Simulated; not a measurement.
## What a change does: single-point calculation on Al

System: Al (Immm, 1 atom in the cell).
Method of the first run: DFT PBEsol, scalar-relativistic, plane waves, PAW, no spin polarisation.

The structure derives from an entry of the Crystallography Open Database. Text and figures count atoms from 1; the logs count them from 0 in places.

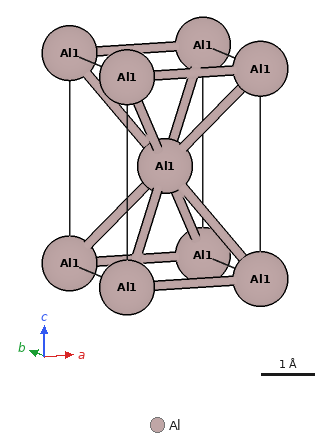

Figure 1. The input geometry (ball-and-stick view of the cell 2 times as large as that of the calculation, set on its symmetry axes, seen slightly off an axis; atoms are numbered from 1 in the order of the input).

## Input, the first run
```yaml
crystal:
  lattice:
    - [-0.101199, 2.02398, 2.02398]
    - [2.02398, -0.101199, 2.02398]
    - [1.922781, 1.922781, 0.0]
  atoms:
    - { symbol: Al, position: [0.0, 0.0, 0.0] }
basis:
  ecutwfc: 420
kpoints:
  mp_grid: { grid: [20, 20, 20] }
hamiltonian:
  xc: pbesol
scf:
  occupations: { method: gaussian, width: 0.15 }
output:
  forces: true
  stress: true
  eigenvalues: true
  write_density: true
  write_potential: true
  elf: true
  volumetric_format: npy
```

Launched with:
```bash
dft run input.yaml --threads 1 --pin off --max-ram 2560MiB --backend cpu --events-out ev --progress --plain --runs-dir out
```

Hardware: 1 thread of Arm Neoverse N1, 98 GiB of memory available, shared host.

## Output, shortened to warnings, some set-up lines, iterations and results (the first run)
```
Basis set: ecut = 420 eV, 319 PW (Γ), exchange–correlation on 40×40×40 points (8 copies of the dense FFT grid, shifted against one another)
Symmetry: 8 space group operations
k-points: 1166 of 8000
Initial density: superposition of atomic densities (neutral atoms: chi_scale 0, normalization atom), corrected by the library's trained network
[...]
SCF iter   1: F=—  HF=-524.531070 eV  |F-HF|=—  |Δ(HF+E_count)|=         —  Δρ=1.09e-3  dr2=1.79e-4  ethr=1.77e-3  ⟨swp⟩=4.7  Hψ=59806  notcnv=0
SCF iter   2: F=—  HF=-524.531041 eV  |F-HF|=—  |Δ(HF+E_count)|=   2.84e-5  Δρ=4.95e-4  dr2=3.29e-5  ethr=5.96e-6  ⟨swp⟩=1.4  Hψ=16779  notcnv=0
SCF iter   3: F=—  HF=-524.531046 eV  |F-HF|=—  |Δ(HF+E_count)|=   4.74e-6  Δρ=3.03e-5  dr2=8.14e-8  ethr=1.10e-6  ⟨swp⟩=1.0  Hψ=6510  notcnv=0
SCF iter   4: F=-524.531046 eV  HF=-524.531046 eV  |F-HF|=9.90e-10  |Δ(HF+E_count)|=   4.38e-8  Δρ=4.39e-6  dr2=1.44e-9  ethr=2.71e-9  ⟨swp⟩=2.0  Hψ=8133  notcnv=0
SCF iter   5: F=-524.531046 eV  HF=-524.531046 eV  |F-HF|=4.32e-12  |Δ(HF+E_count)|=   1.04e-9  Δρ=2.50e-7  dr2=9.04e-12  ethr=4.82e-11  ⟨swp⟩=1.1  Hψ=6573  notcnv=0
SCF iter   6: F=-524.531046 eV  HF=-524.531046 eV  |F-HF|=1.14e-13  |Δ(HF+E_count)|=  3.64e-12  Δρ=2.21e-8  dr2=5.05e-14  ethr=1.00e-12  ⟨swp⟩=4.1  Hψ=25980  notcnv=0
SCF 1 converged in 6 iterations: F = -524.531046 eV  dr2 = 5.05e-14
SCF converged after 6 iterations
Free energy (F): -524.531046 eV
Harris-Foulkes:  -524.531046 eV  (|F-HF|=1.14e-13)
Internal energy: -524.526760 eV  (E = F + TS)
E sigma→0 (E₀):  -524.528903 eV
Entropy (-TS):   -0.004286 eV (-4.286 meV/atom)
Fermi energy:    7.858097 eV
--- Per-component energies (eV) ---
  E_band       = 10.303138
  E_kinetic    = 22.836741
  E_local      = 9.578729  (includes V_loc(G=0)·N_el)
  E_nonlocal   = 10.400910
  E_hartree    = 0.126301
  E_xc         = -39.392671
  E_vxc        = -29.143092  (∫ρ·V_xc dr)
  E_paw        = -454.718322  (= ΣΔE_a)
  E_vpaw       = -3.622749  (= ΣTr[D̂ρ^β])
  E_aug_tail   = -0.000002  (compensation charges beyond the density's cutoff)
  E_ewald      = -73.377585
  E_core_change = 0.019139  (= ΣΔE_core)
  E_smearing   = -0.004286  (= −TS)
  E_closure    = -0.000000  (closes the sum)
  Σ components = -524.531046   (vs F -524.531046, Δ=0.00e0)
--- Forces (eV/Å), atoms counted from 1 ---
  atom   1  Al     0.00000000     0.00000000    -0.00000000
  max |Σ_I F_I| component: 1.93e-34 eV/Å
--- Stress (GPa, compression-positive) ---
       -0.465871       3.555493      -0.000000
        3.555493      -0.465871       0.000000
       -0.000000       0.000000      -1.949163
  P = ⅓ Tr σ = -0.9603 GPa (-9.603 kbar)
```

For the second run the input was changed thus:
```diff
-  xc: pbesol
+  xc: r2scan
+  mixing: { algorithm: broyden, beta: 0.1, ndim: 8 }
-  write_density: true
-  write_potential: true
-  elf: true
-  volumetric_format: npy
```

Predict how the results change.

The total energies belong to different methods, so their difference says nothing on which is more stable or more accurate. The pressure goes from −0.96 to −2.33 GPa. The functional changes from PBEsol to r2SCAN. The SCF takes 7 iterations against 6. On the same kind of shared host the second run took about 1.6 times as long.

## Output, shortened to warnings, some set-up lines, iterations and results (the second run)
```
Warning: basis.ecutwfc = 420 eV is below the records' recommended 500 eV, and the density's cutoff is lower with it unless basis.ecutrho_ratio is high enough to keep the records' density cutoff: compare with a run at a higher cutoff
Basis set: ecut = 420 eV, 319 PW (Γ), exchange–correlation on 80×80×80 points (64 copies of the dense FFT grid, shifted against one another)
Symmetry: 8 space group operations
k-points: 1166 of 8000
Initial density: superposition of atomic densities (neutral atoms: chi_scale 0, normalization atom), corrected by the library's trained network
[...]
SCF iter   1: F=—  HF=-540.377806 eV  |F-HF|=—  |Δ(HF+E_count)|=         —  Δρ=3.47e-3  dr2=2.22e-3  dr2_τ=4.30e-3  ethr=1.77e-3  ⟨swp⟩=4.6  Hψ=60209  notcnv=0
SCF iter   2: F=—  HF=-540.385543 eV  |F-HF|=—  |Δ(HF+E_count)|=   7.74e-3  Δρ=3.70e-3  dr2=2.52e-3  dr2_τ=7.23e-6  ethr=7.40e-5  ⟨swp⟩=2.0  Hψ=18408  notcnv=0  defer=78  …
SCF iter   3: F=—  HF=-540.385586 eV  |F-HF|=—  |Δ(HF+E_count)|=   4.28e-5  Δρ=4.81e-3  dr2=4.26e-3  dr2_τ=1.27e-5  ethr=7.40e-5  ⟨swp⟩=1.0  Hψ=6501  notcnv=0  defer=78  …
SCF iter   4: F=—  HF=-540.385484 eV  |F-HF|=—  |Δ(HF+E_count)|=   1.02e-4  Δρ=6.86e-5  dr2=5.75e-7  dr2_τ=3.02e-8  ethr=7.40e-5  ⟨swp⟩=1.0  Hψ=6501  notcnv=0  defer=78  …
SCF iter   5: F=—  HF=-540.385488 eV  |F-HF|=—  |Δ(HF+E_count)|=   3.89e-6  Δρ=6.25e-5  dr2=4.18e-7  dr2_τ=1.43e-9  ethr=3.33e-9  ⟨swp⟩=6.9  Hψ=41272  notcnv=0  …
SCF iter   6: F=—  HF=-540.385488 eV  |F-HF|=—  |Δ(HF+E_count)|=   3.16e-7  Δρ=5.13e-5  dr2=2.80e-7  dr2_τ=9.69e-10  ethr=1.39e-8  ⟨swp⟩=1.0  Hψ=6501  notcnv=0  …
SCF iter   7: F=-540.385489 eV  HF=-540.385489 eV  |F-HF|=5.68e-9  |Δ(HF+E_count)|=   6.24e-7  Δρ=6.56e-6  dr2=7.05e-9  dr2_τ=4.26e-11  ethr=3.33e-9  ⟨swp⟩=2.5  Hψ=25004  …
SCF 1 converged in 7 iterations: F = -540.385489 eV  dr2 = 7.05e-9
SCF converged after 7 iterations
Stability not checked: this state was not tested for a lower state beside it, because the mixer in use, unlike msr1, does not test its closes by its own steps (another_mixer; see scf.mixing.algorithm and scf.lower_state_search)
Free energy (F): -540.385489 eV
Harris-Foulkes:  -540.385489 eV  (|F-HF|=5.68e-9)
Internal energy: -540.381272 eV  (E = F + TS)
E sigma→0 (E₀):  -540.383381 eV
Entropy (-TS):   -0.004216 eV (-4.216 meV/atom)
Fermi energy:    7.946168 eV
--- Per-component energies (eV) ---
  E_band       = 9.690512
  E_kinetic    = 22.979601
  E_local      = 10.087618  (includes V_loc(G=0)·N_el)
  E_nonlocal   = 9.580620
  E_hartree    = 0.136091
  E_xc         = -36.658352
  E_vxc        = -31.085003  (∫ρ·V_xc dr)
  E_paw        = -473.069155  (= ΣΔE_a)
  E_vpaw       = -3.369803  (= ΣTr[D̂ρ^β])
  E_aug_tail   = -0.000002  (compensation charges beyond the density's cutoff)
  E_vtau       = 1.225270  (kinetic-family band-sum trace: ∫τ·v_τ [+ j·A + Jᵃ·Aᵃ] dr)
  E_ewald      = -73.377585
  E_core_change = -0.060108  (= ΣΔE_core)
  E_smearing   = -0.004216  (= −TS)
  E_closure    = -0.000000  (closes the sum)
  Σ components = -540.385489   (vs F -540.385489, Δ=0.00e0)
--- Forces (eV/Å), atoms counted from 1 ---
  atom   1  Al     0.00000000     0.00000000     0.00000000
  max |Σ_I F_I| component: 4.81e-35 eV/Å
--- Stress (GPa, compression-positive) ---
       -1.870999       4.119458      -0.000000
        4.119458      -1.870999       0.000000
       -0.000000       0.000000      -3.260882
  P = ⅓ Tr σ = -2.3343 GPa (-23.343 kbar)
```

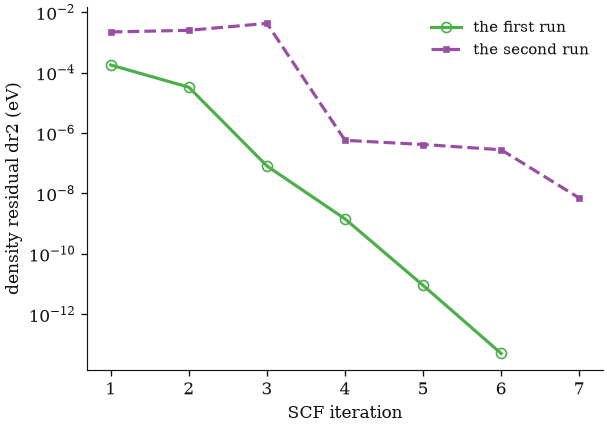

Figure 2. Convergence of the two runs: density residual dr2 against the SCF iteration. The first run takes 6 iterations in all, and the second run takes 7.

## The two runs side by side

| quantity | the first run | the second run |
| --- | --- | --- |
| outcome | converged | converged |
| free energy per atom (eV) | −524.5310 | −540.3855 |
| energy per atom, smearing taken to zero (eV) | −524.5289 | −540.3834 |
| gap on the mesh (eV) | 0.00 | 0.00 |
| pressure (GPa) | −0.96 | −2.33 |
| largest force (eV/Å) | 0.000 | 0.000 |
| SCF iterations | 6 | 7 |
| irreducible k-points | 1166 | 1166 |
| plane waves at Γ | 319 | 319 |
| wall time (shared host) | 16 s | 25 s |

For the second run: These settings are looser than, or depart from, a standard set-up, so the numbers are not reference values for this system. Warnings: the cutoff is below the recommended one.
